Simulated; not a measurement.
# Geometry relaxation of Ir

Ir (1 atom in the cell), computed with DFT r2SCAN, scalar-relativistic, plane waves, PAW, no spin polarisation.

The structure was made by swapping elements on the sites of another compound; it need not be a known phase. It belongs to a series of runs on one base structure; here: Ti -> Ir on all its sites, cell and atoms relaxed. Figures and captions count atoms from 1; the log counts them from 0 in places.

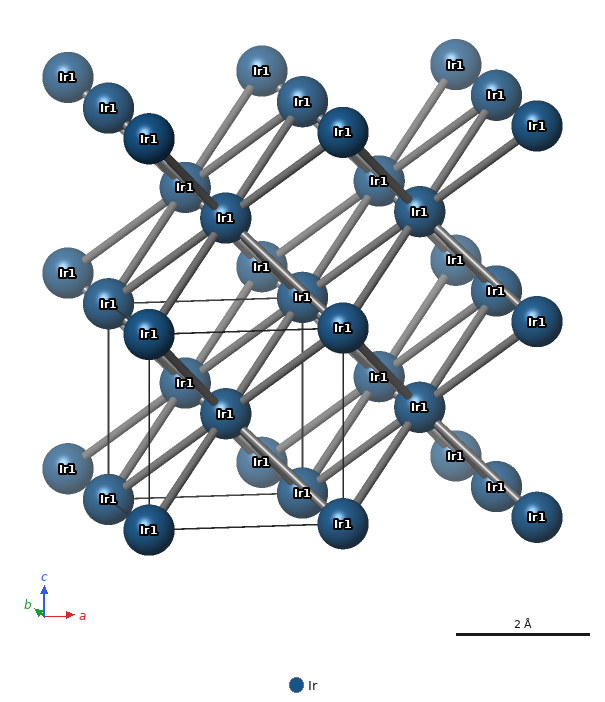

Fig. 1: The starting structure (ball-and-stick view of the cell 2 times as large as that of the calculation, set on its symmetry axes, repeated 2 × 2 × 2, seen slightly off an axis; atoms are numbered from 1 in the order of the input). Near neighbours in the crystal (not all of them lie inside the picture): Ir has 8 Ir at 2.58 Å.

Summary:

```tsv
quantity	value
outcome	converged
space group (tolerance 0.01 Å)	Im-3m (229)
electrons treated	17
free energy	−11948.0474 eV
Fermi energy	24.115 eV
gap on the k-point mesh	none (metallic)
pressure	0.22 GPa
final volume	14.70 Å³
largest force (length of the vector) at the end	under 0.001 eV/Å
final cell	a = 2.673 Å, b = 2.673 Å, c = 2.673 Å, α = 109.47°, β = 109.47°, γ = 109.47°
hardware	1 thread of Intel Xeon (Granite Rapids), 12 GiB of memory available, shared host
wall time	5.4 s
peak memory	0.38 GiB
```

Remarks:

Spin–orbit coupling is left out, which matters for Ir.

Input:
```yaml
crystal:
  lattice:
    - [-1.4908760851, 1.4908760851, 1.4908760851]
    - [1.4908760851, -1.4908760851, 1.4908760851]
    - [1.4908760851, 1.4908760851, -1.4908760851]
  atoms:
    - { symbol: Ir, position: [0.0, 0.0, 0.0] }
basis:
  ecutwfc: 500
kpoints:
  mp_grid: { grid: [10, 10, 10] }
hamiltonian:
  xc: r2scan
scf:
  occupations: { method: gaussian, width: 0.1 }
output:
  forces: true
  stress: true
  eigenvalues: true
relax:
  adjacent_minimum: "off"
  f_tol: 0.05
  max_steps: 60
  cell: { stress_tol: 0.5 }
```

Launch command:
```bash
dft run input.yaml --threads 1 --pin off --max-ram 2560MiB --backend cpu --events-out ev --progress --plain --runs-dir out
```

What the program printed:
```
Engine: dft, x86_64-unknown-linux-gnu
Pseudopotentials: kind: paw
Pseudopotential: Ir, paw, valence charge 17, recommended cutoff 500 eV (meta_gga), Ir.paw
Functional definition: r2SCAN
  parameter k0 = 0.174
  parameter k1 = 0.065
  parameter a1 = 4.9479
  exchange = r2scan_x(k0 = k0, k1 = k1, a1 = a1)
  correlation = r2scan_c
Crystal: 1 atoms, lattice volume = 13.255 Å³
Basis set: ecut = 500 eV, 321 PW (Γ), exchange–correlation on 80×80×80 points (64 copies of the dense FFT grid, shifted against one another)
Bands: 13, of which v1, the nominal top of the filled ones, is band 9 counted from 1 (8 counted from 0)
Symmetry: 48 space group operations
Space group: Im-3m (ITA 229), of the structure as read, at distance tolerance 2.4e-5 Å
k-points: 47 of 1000
Non-local potential: Ir, projectors of the file, l = 0: 3, l = 1: 2, l = 2: 2, l = 3: 1
PAW form: soft (Blöchl's): semilocal exchange-correlation on the pseudo side does not see the compensation charge
PAW frozen core: Ir, regenerated for the run's functional (the file was generated under x = pbe(κ = 0.804, μ = 0.2195149727645171), c = pbe(β = 0.06672455060314922))
PAW one-centre angular grid: Ir, 590 points (default); XC on 160 Gauss nodes
Initial density: superposition of atomic densities (neutral atoms: chi_scale 0, normalization atom), corrected by the library's trained network
Initial wavefunctions: pseudopotential atomic-orbital guess
Functional: x = r2scan, c = r2scan; τ floored in thin density (d = 2e-4 eV/Å³)
SCF iter   1: F=—  HF=-11947.829751 eV  |F-HF|=—  |Δ(HF+E_count)|=         —  Δρ=1.61e-2  dr2=1.72e-2  dr2_τ=5.47e-2  ethr=1.77e-3  ⟨swp⟩=5.1  Hψ=3477  notcnv=0
preconditioner: auto → none  [metal: Δε(μ)=0.020 eV  Ē_g=15.570 eV  σ=0.100 eV  W_gap=0.11  n_scr=0 (ndim 8)  ℏωp=30.6 eV  f_vac=0.000  D(μ)=2.62/eV (n_scr^D=54)]
SCF iter   2: F=—  HF=-11947.861407 eV  |F-HF|=—  |Δ(HF+E_count)|=   3.17e-2  Δρ=7.00e-3  dr2=1.52e-3  dr2_τ=8.23e-4  ethr=1.01e-4  ⟨swp⟩=2.6  Hψ=1443  notcnv=0  defer=13
SCF iter   3: F=—  HF=-11947.862335 eV  |F-HF|=—  |Δ(HF+E_count)|=   9.29e-4  Δρ=2.28e-3  dr2=1.54e-4  dr2_τ=2.68e-5  ethr=8.96e-6  ⟨swp⟩=1.8  Hψ=779  notcnv=0  defer=13
SCF iter   4: F=—  HF=-11947.862479 eV  |F-HF|=—  |Δ(HF+E_count)|=   1.44e-4  Δρ=1.58e-4  dr2=1.46e-6  dr2_τ=1.19e-7  ethr=9.07e-7  ⟨swp⟩=2.1  Hψ=825  notcnv=0  defer=13
SCF iter   5: F=—  HF=-11947.862482 eV  |F-HF|=—  |Δ(HF+E_count)|=   2.84e-6  Δρ=4.82e-5  dr2=2.58e-7  dr2_τ=3.16e-8  ethr=8.59e-9  ⟨swp⟩=2.1  Hψ=980  notcnv=0  defer=13
SCF iter   6: F=-11947.862481 eV  HF=-11947.862481 eV  |F-HF|=2.56e-9  |Δ(HF+E_count)|=   7.13e-8  Δρ=6.08e-6  dr2=4.24e-9  dr2_τ=1.76e-10  ethr=5.88e-10  ⟨swp⟩=5.9  Hψ=2639  notcnv=0
SCF 1 converged in 6 iterations: F = -11947.862481 eV  dr2 = 4.24e-9
  greatest PAW one-centre occupation: 1.002 electrons in one spin orbital (limit 2), on the Ir atom at site 0 (counted from 0), in its partial waves of l = 1
relax step   1: F+E_penalty+E_count = -11947.86248148 eV  Δ(F+E_penalty+E_count) = +0.000e0 eV  max|allowed force component| = 0.000e0 eV/Å  Δτ_max = 0.0000 Å  P = +45.107 GPa  Ω = 13.255 Å³  (6 SCF iters, dr2 threshold 1.00e-7 eV, accepted)
Crystal: 1 atoms, lattice volume = 15.236 Å³
Basis set: ecut = 500 eV, 381 PW (Γ), exchange–correlation on 80×80×80 points (64 copies of the dense FFT grid, shifted against one another)
Initial density: handed on by an earlier stage of this run
Initial wavefunctions: those handed on with the density
iter 1 solved again at ethr=1.76e-4 eV; its pass at ethr=3.10e-3 eV (dr2=3.00e-2 eV) is discarded
SCF iter   1: F=—  HF=-11947.366593 eV  |F-HF|=—  |Δ(HF+E_count)|=         —  Δρ=1.42e-2  dr2=3.05e-2  dr2_τ=7.33e-1  ethr=1.76e-4  ⟨swp⟩=1.0  Hψ=4169  notcnv=0
preconditioner: auto → none  [metal: Δε(μ)=0.019 eV  Ē_g=13.684 eV  σ=0.100 eV  W_gap=0.11  n_scr=0 (ndim 8)  ℏωp=28.5 eV  f_vac=0.000  D(μ)=2.66/eV (n_scr^D=42)]
SCF iter   2: F=—  HF=-11948.036400 eV  |F-HF|=—  |Δ(HF+E_count)|=   6.70e-1  Δρ=1.34e-2  dr2=2.67e-2  dr2_τ=9.21e-3  ethr=1.76e-4  ⟨swp⟩=2.0  Hψ=1176  notcnv=0
SCF iter   3: F=—  HF=-11948.028747 eV  |F-HF|=—  |Δ(HF+E_count)|=   7.65e-3  Δρ=5.76e-3  dr2=4.60e-3  dr2_τ=7.70e-4  ethr=1.57e-4  ⟨swp⟩=1.2  Hψ=950  notcnv=0
SCF iter   4: F=—  HF=-11948.027650 eV  |F-HF|=—  |Δ(HF+E_count)|=   1.10e-3  Δρ=1.72e-3  dr2=4.35e-4  dr2_τ=6.14e-5  ethr=2.71e-5  ⟨swp⟩=2.3  Hψ=925  notcnv=0
SCF iter   5: F=—  HF=-11948.027720 eV  |F-HF|=—  |Δ(HF+E_count)|=   6.96e-5  Δρ=1.71e-3  dr2=4.44e-4  dr2_τ=4.65e-5  ethr=2.56e-6  ⟨swp⟩=1.0  Hψ=601  notcnv=0
SCF iter   6: F=—  HF=-11948.027629 eV  |F-HF|=—  |Δ(HF+E_count)|=   9.09e-5  Δρ=1.07e-3  dr2=1.72e-4  dr2_τ=1.59e-5  ethr=2.56e-6  ⟨swp⟩=1.0  Hψ=601  notcnv=0
SCF iter   7: F=—  HF=-11948.027580 eV  |F-HF|=—  |Δ(HF+E_count)|=   4.91e-5  Δρ=4.45e-4  dr2=3.00e-5  dr2_τ=3.00e-6  ethr=1.01e-6  ⟨swp⟩=2.0  Hψ=804  notcnv=0
SCF iter   8: F=—  HF=-11948.027565 eV  |F-HF|=—  |Δ(HF+E_count)|=   1.49e-5  Δρ=2.25e-4  dr2=7.60e-6  dr2_τ=9.04e-7  ethr=1.76e-7  ⟨swp⟩=1.3  Hψ=661  notcnv=0
SCF iter   9: F=—  HF=-11948.027563 eV  |F-HF|=—  |Δ(HF+E_count)|=   2.42e-6  Δρ=5.04e-5  dr2=3.83e-7  dr2_τ=4.48e-8  ethr=4.47e-8  ⟨swp⟩=2.3  Hψ=811  notcnv=0
SCF iter  10: F=-11948.027562 eV  HF=-11948.027562 eV  |F-HF|=3.64e-12  |Δ(HF+E_count)|=   1.23e-7  Δρ=8.09e-7  dr2=2.26e-11  dr2_τ=9.88e-11  ethr=5.88e-10  ⟨swp⟩=5.3  Hψ=2676  notcnv=0
SCF 2 converged in 10 iterations: F = -11948.027562 eV  dr2 = 2.26e-11
  greatest PAW one-centre occupation: 1.001 electrons in one spin orbital (limit 2), on the Ir atom at site 0 (counted from 0), in its partial waves of l = 1
relax step   2: F+E_penalty+E_count = -11948.02756248 eV  Δ(F+E_penalty+E_count) = -1.651e-1 eV  max|allowed force component| = 0.000e0 eV/Å  Δτ_max = 0.0000 Å  P = -10.658 GPa  Ω = 15.236 Å³  energy of the carried Pulay correction = -1.520e-3 eV  (10 SCF iters, dr2 threshold 1.00e-7 eV, accepted)
Crystal: 1 atoms, lattice volume = 14.813 Å³
Basis set: ecut = 500 eV, 369 PW (Γ), exchange–correlation on 80×80×80 points (64 copies of the dense FFT grid, shifted against one another)
iter 1 solved again at ethr=4.61e-6 eV; its pass at ethr=3.10e-3 eV (dr2=7.84e-4 eV) is discarded
SCF iter   1: F=—  HF=-11948.021029 eV  |F-HF|=—  |Δ(HF+E_count)|=         —  Δρ=2.20e-3  dr2=6.67e-4  dr2_τ=2.74e-2  ethr=4.61e-6  ⟨swp⟩=1.7  Hψ=4065  notcnv=0
preconditioner: auto → none  [metal: Δε(μ)=0.010 eV  Ē_g=14.150 eV  σ=0.100 eV  W_gap=0.06  n_scr=0 (ndim 8)  ℏωp=28.9 eV  f_vac=0.000  D(μ)=2.95/eV (n_scr^D=54)]
SCF iter   2: F=—  HF=-11948.045308 eV  |F-HF|=—  |Δ(HF+E_count)|=   2.43e-2  Δρ=1.56e-3  dr2=3.36e-4  dr2_τ=1.24e-4  ethr=3.92e-6  ⟨swp⟩=2.0  Hψ=986  notcnv=0
SCF iter   3: F=—  HF=-11948.045211 eV  |F-HF|=—  |Δ(HF+E_count)|=   9.65e-5  Δρ=6.08e-4  dr2=4.39e-5  dr2_τ=6.97e-6  ethr=1.98e-6  ⟨swp⟩=2.2  Hψ=852  notcnv=0
SCF iter   4: F=—  HF=-11948.045207 eV  |F-HF|=—  |Δ(HF+E_count)|=   3.94e-6  Δρ=2.12e-4  dr2=6.51e-6  dr2_τ=6.31e-7  ethr=2.58e-7  ⟨swp⟩=2.1  Hψ=941  notcnv=0
SCF iter   5: F=—  HF=-11948.045206 eV  |F-HF|=—  |Δ(HF+E_count)|=   1.28e-6  Δρ=1.00e-4  dr2=1.45e-6  dr2_τ=8.74e-8  ethr=3.83e-8  ⟨swp⟩=2.0  Hψ=819  notcnv=0
SCF iter   6: F=—  HF=-11948.045206 eV  |F-HF|=—  |Δ(HF+E_count)|=   3.23e-7  Δρ=4.84e-5  dr2=3.25e-7  dr2_τ=2.53e-8  ethr=8.50e-9  ⟨swp⟩=1.7  Hψ=748  notcnv=0
SCF iter   7: F=-11948.045206 eV  HF=-11948.045206 eV  |F-HF|=4.40e-8  |Δ(HF+E_count)|=   7.33e-8  Δρ=2.22e-5  dr2=6.74e-8  dr2_τ=6.04e-9  ethr=5.88e-10  ⟨swp⟩=4.0  Hψ=1802  notcnv=0
SCF 3 converged in 7 iterations: F = -11948.045206 eV  dr2 = 6.74e-8
relax step   3: F+E_penalty+E_count = -11948.04520561 eV  Δ(F+E_penalty+E_count) = -1.764e-2 eV  max|allowed force component| = 0.000e0 eV/Å  Δτ_max = 0.0000 Å  P = -2.240 GPa  Ω = 14.813 Å³  energy of the carried Pulay correction = -1.214e-3 eV  (7 SCF iters, dr2 threshold 1.00e-7 eV, accepted)
Crystal: 1 atoms, lattice volume = 14.704 Å³
iter 1 solved again at ethr=3.49e-7 eV; its pass at ethr=3.10e-3 eV (dr2=5.94e-5 eV) is discarded
SCF iter   1: F=—  HF=-11948.044267 eV  |F-HF|=—  |Δ(HF+E_count)|=         —  Δρ=6.65e-4  dr2=6.05e-5  dr2_τ=1.89e-3  ethr=3.49e-7  ⟨swp⟩=2.0  Hψ=3916  notcnv=0
preconditioner: auto → none  [metal: Δε(μ)=0.010 eV  Ē_g=14.202 eV  σ=0.100 eV  W_gap=0.06  n_scr=0 (ndim 8)  ℏωp=29.1 eV  f_vac=0.000  D(μ)=2.91/eV (n_scr^D=54)]
SCF iter   2: F=—  HF=-11948.046003 eV  |F-HF|=—  |Δ(HF+E_count)|=   1.74e-3  Δρ=4.75e-4  dr2=3.13e-5  dr2_τ=1.16e-5  ethr=3.49e-7  ⟨swp⟩=2.0  Hψ=965  notcnv=0
SCF iter   3: F=—  HF=-11948.045994 eV  |F-HF|=—  |Δ(HF+E_count)|=   9.20e-6  Δρ=1.82e-4  dr2=4.07e-6  dr2_τ=6.39e-7  ethr=1.84e-7  ⟨swp⟩=2.1  Hψ=837  notcnv=0
SCF iter   4: F=—  HF=-11948.045994 eV  |F-HF|=—  |Δ(HF+E_count)|=   3.12e-7  Δρ=6.21e-5  dr2=5.56e-7  dr2_τ=5.60e-8  ethr=2.39e-8  ⟨swp⟩=2.1  Hψ=933  notcnv=0
SCF iter   5: F=—  HF=-11948.045994 eV  |F-HF|=—  |Δ(HF+E_count)|=   1.16e-7  Δρ=2.81e-5  dr2=1.13e-7  dr2_τ=6.67e-9  ethr=3.27e-9  ⟨swp⟩=2.0  Hψ=822  notcnv=0
SCF iter   6: F=-11948.045994 eV  HF=-11948.045994 eV  |F-HF|=1.75e-8  |Δ(HF+E_count)|=   2.48e-8  Δρ=1.38e-5  dr2=2.67e-8  dr2_τ=2.09e-9  ethr=5.88e-10  ⟨swp⟩=3.4  Hψ=1644  notcnv=0
SCF 4 converged in 6 iterations: F = -11948.045994 eV  dr2 = 2.67e-8
relax step   4: F+E_penalty+E_count = -11948.04599356 eV  Δ(F+E_penalty+E_count) = -7.880e-4 eV  max|allowed force component| = 0.000e0 eV/Å  Δτ_max = 0.0000 Å  P = +0.167 GPa  Ω = 14.704 Å³  energy of the carried Pulay correction = -1.133e-3 eV  (6 SCF iters, dr2 threshold 1.00e-7 eV, accepted)
Initial wavefunctions: pseudopotential atomic-orbital guess (no wavefunctions were taken with the density)
iter 1 solved again at ethr=2.88e-8 eV; its pass at ethr=3.10e-3 eV (dr2=4.89e-6 eV) is discarded
SCF iter   1: F=—  HF=-11948.047136 eV  |F-HF|=—  |Δ(HF+E_count)|=         —  Δρ=7.82e-4  dr2=6.10e-6  dr2_τ=4.21e-5  ethr=2.88e-8  ⟨swp⟩=2.7  Hψ=4909  notcnv=0
preconditioner: auto → none  [metal: Δε(μ)=0.010 eV  Ē_g=14.192 eV  σ=0.100 eV  W_gap=0.06  n_scr=0 (ndim 8)  ℏωp=29.1 eV  f_vac=0.000  D(μ)=2.90/eV (n_scr^D=54)]
SCF iter   2: F=—  HF=-11948.047316 eV  |F-HF|=—  |Δ(HF+E_count)|=   1.80e-4  Δρ=3.89e-4  dr2=1.42e-6  dr2_τ=9.54e-6  ethr=2.88e-8  ⟨swp⟩=2.8  Hψ=1018  notcnv=0
SCF iter   3: F=—  HF=-11948.047372 eV  |F-HF|=—  |Δ(HF+E_count)|=   5.60e-5  Δρ=1.66e-4  dr2=2.04e-7  dr2_τ=1.74e-6  ethr=8.34e-9  ⟨swp⟩=2.0  Hψ=829  notcnv=0
SCF iter   4: F=—  HF=-11948.047387 eV  |F-HF|=—  |Δ(HF+E_count)|=   1.49e-5  Δρ=1.60e-5  dr2=1.77e-8  dr2_τ=3.64e-9  ethr=1.20e-9  ⟨swp⟩=2.0  Hψ=974  notcnv=0
SCF iter   5: F=-11948.047387 eV  HF=-11948.047387 eV  |F-HF|=6.06e-10  |Δ(HF+E_count)|=   6.55e-8  Δρ=1.71e-6  dr2=6.16e-11  dr2_τ=1.14e-10  ethr=5.88e-12  ⟨swp⟩=3.0  Hψ=2504  notcnv=0
SCF 5 converged in 5 iterations: F = -11948.047387 eV  dr2 = 6.16e-11
relax step   5: F+E_penalty+E_count = -11948.04738713 eV  Δ(F+E_penalty+E_count) = -1.394e-3 eV  max|allowed force component| = 0.000e0 eV/Å  Δτ_max = 0.0000 Å  P = +0.220 GPa  Ω = 14.704 Å³  stress off target by 2.20e-1 GPa  SCF on the basis re-selected at this cell (its energy is not comparable with the rows above)  (5 SCF iters)
```

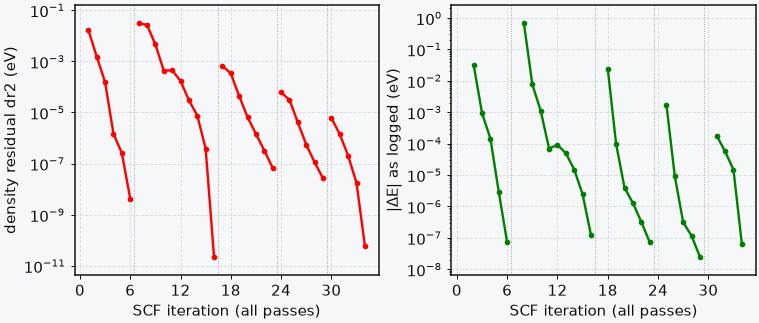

Fig. 2: Convergence of the self-consistent field: density residual dr2 and size of the energy change against the SCF iteration. The dotted lines part the SCF passes of the relaxation: geometry steps, rejected trials and re-solves on a re-selected basis. The 5 passes take 5 to 10 iterations each, 34 in all.

```
basis re-selected at this cell: Δ(F+E_penalty+E_count) = -1.394e-3 eV, ΔP = +0.053 GPa vs the last step (what re-selecting the basis moved, of the pressure what is left beyond the Pulay correction that the steps carried, after the strain that the cell walked since its last selection, with what the two solves' SCF thresholds leave and, on support functions, any second-order correction that the steps lacked; it is no measure of the basis error at this ecutwfc). This SCF's stress stands 2.20e-1 GPa from its target on what of the cell is left free (relax.cell.stress_tol is 5.00e-1 GPa) and its largest allowed force component is 0.00e0 eV/Å (relax.f_tol is 5.00e-2 eV/Å): within both
SCF converged after 5 iterations
Free energy (F): -11948.047387 eV
Harris-Foulkes:  -11948.047387 eV  (|F-HF|=6.06e-10)
Internal energy: -11948.032925 eV  (E = F + TS)
E sigma→0 (E₀):  -11948.040156 eV
Entropy (-TS):   -0.014463 eV (-14.463 meV/atom)
Fermi energy:    24.114526 eV
--- Per-component energies (eV) ---
  E_band       = -115.383010
  E_kinetic    = 624.061400
  E_local      = -1114.745032  (includes V_loc(G=0)·N_el)
  E_nonlocal   = 74.839210
  E_hartree    = 426.414751
  E_xc         = -254.948740
  E_vxc        = -332.874431  (∫ρ·V_xc dr)
  E_paw        = -9250.102246  (= ΣΔE_a)
  E_vpaw       = -240.224968  (= ΣTr[D̂ρ^β])
  E_aug_tail   = -0.000027  (compensation charges beyond the density's cutoff)
  E_vtau       = 20.731204  (kinetic-family band-sum trace: ∫τ·v_τ [+ j·A + Jᵃ·Aᵃ] dr)
  E_ewald      = -2453.235348
  E_core_change = -0.316894  (= ΣΔE_core)
  E_smearing   = -0.014463  (= −TS)
  E_closure    = 0.000000  (closes the sum)
  Σ components = -11948.047387   (vs F -11948.047387, Δ=0.00e0)
--- Forces (eV/Å), atoms counted from 1 ---
  atom   1  Ir    -0.00000000     0.00000000     0.00000000
  max |Σ_I F_I| component: 1.31e-31 eV/Å
--- Stress (GPa, compression-positive) ---
        0.220471       0.000000       0.000000
        0.000000       0.220471       0.000000
        0.000000       0.000000       0.220471
  P = ⅓ Tr σ = 0.2205 GPa (2.205 kbar)
--- Band table (eV; the first three rows and the last of 47) ---
  k-point 0: bands = ["-70.2318", "-26.1280", "-26.1280", "-26.1280", "13.2923", "20.4830", "20.4830", "20.4830", "23.5487", "23.5487", "41.1823", "41.1823", "41.1823"]
  k-point 1: bands = ["-70.2252", "-26.2033", "-26.1532", "-26.1279", "13.7609", "20.2733", "20.4624", "20.8931", "23.2846", "23.5643", "41.4254", "41.7646", "41.9085"]
  k-point 2: bands = ["-70.2079", "-26.3971", "-26.2187", "-26.1276", "14.9913", "19.7619", "20.3498", "22.0662", "22.9868", "23.6350", "41.2583", "41.6896", "43.9303"]
  k-point 46: bands = ["-70.1088", "-26.6797", "-26.6797", "-26.6797", "16.9328", "16.9328", "25.7343", "25.7343", "25.7343", "32.3647", "32.3647", "32.3647", "39.5584"]
--- Relaxed structure (4 steps of the walk, 4 accepted, 1 SCFs on fresh bases) ---
  F+E_penalty+E_count = -11948.04738713 eV   max|allowed force component| = 0.000e0 eV/Å   (the final SCF, on the basis selected at the relaxed cell)
  cell:  # Å, volume = 14.7042 Å³
    - [-1.5433355255400492, 1.5433355255400492, 1.5433355255400492]
    - [1.5433355255400492, -1.5433355255400492, 1.5433355255400492]
    - [1.5433355255400492, 1.5433355255400492, -1.5433355255400492]
  atoms:
    - { symbol: Ir, position: [0.0, 0.0, 0.0] }
```

Trajectory as extended XYZ (Å, eV, eV/Å), 5 frames, from step=1 to step=5:
```
1
Lattice="-1.4909 1.4909 1.4909 1.4909 -1.4909 1.4909 1.4909 1.4909 -1.4909" Properties=species:S:1:pos:R:3:forces:R:3 step=1 energy=-11947.86248 pressure_GPa=45.11
Ir    0.0000    0.0000    0.0000    0.0000   0.0000   0.0000
1
Lattice="-1.5617 1.5617 1.5617 1.5617 -1.5617 1.5617 1.5617 1.5617 -1.5617" Properties=species:S:1:pos:R:3:forces:R:3 step=2 energy=-11948.02756 pressure_GPa=-10.66
Ir    0.0000    0.0000    0.0000    0.0000   0.0000   0.0000
1
Lattice="-1.5471 1.5471 1.5471 1.5471 -1.5471 1.5471 1.5471 1.5471 -1.5471" Properties=species:S:1:pos:R:3:forces:R:3 step=3 energy=-11948.04521 pressure_GPa=-2.24
Ir    0.0000    0.0000    0.0000    0.0000   0.0000   0.0000
1
Lattice="-1.5433 1.5433 1.5433 1.5433 -1.5433 1.5433 1.5433 1.5433 -1.5433" Properties=species:S:1:pos:R:3:forces:R:3 step=4 energy=-11948.04599 pressure_GPa=0.17
Ir    0.0000    0.0000    0.0000    0.0000   0.0000   0.0000
1
Lattice="-1.5433 1.5433 1.5433 1.5433 -1.5433 1.5433 1.5433 1.5433 -1.5433" Properties=species:S:1:pos:R:3:forces:R:3 step=5 energy=-11948.04739 pressure_GPa=0.22
Ir    0.0000    0.0000    0.0000    0.0000   0.0000   0.0000
```
